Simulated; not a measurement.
ScAg

```yaml
crystal:
  lattice:
    - [3.38211, 0.00000, 0.00000]
    - [0.00000, 3.38211, 0.00000]
    - [0.00000, 0.00000, 3.38211]
  atoms:
    - { symbol: Sc, position: [0.50000, 0.50000, 0.50000] }
    - { symbol: Ag, position: [0.00000, 0.00000, 0.00000] }
```

Space group Pm-3m.

Method: DFT PBEsol, scalar-relativistic, plane waves, PAW.

Predict the valence pseudo-density and electron localisation function between the atoms.

Sc–Ag (2.93 Å): ρ is about 0.2 e/Å³ halfway; the ELF is about 0.25 at the midpoint (no shared electron pair shows on this line).

Does the calculation give a band gap?

It has no gap at the Fermi level in this calculation.

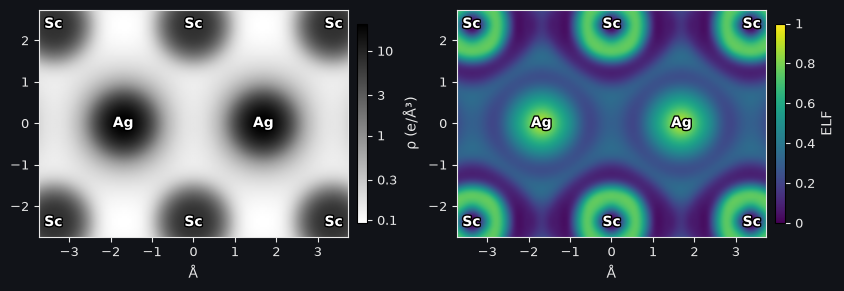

Computed valence pseudo-density and electron localisation function on the (11̄0) plane of the conventional cell, in this order. 

The density is the valence pseudo-density of a PAW calculation; it isn't the true density close to the nuclei.

Time and hardware: the PBEsol cell relaxation behind this (2 atoms in its input) took 16 s of wall time on one thread (processor not recorded). The command was `dft run input.yaml --threads 1 --pin off --max-ram 2560MiB --backend cpu --events-out ev --progress --plain --runs-dir out`. The program was a development build.
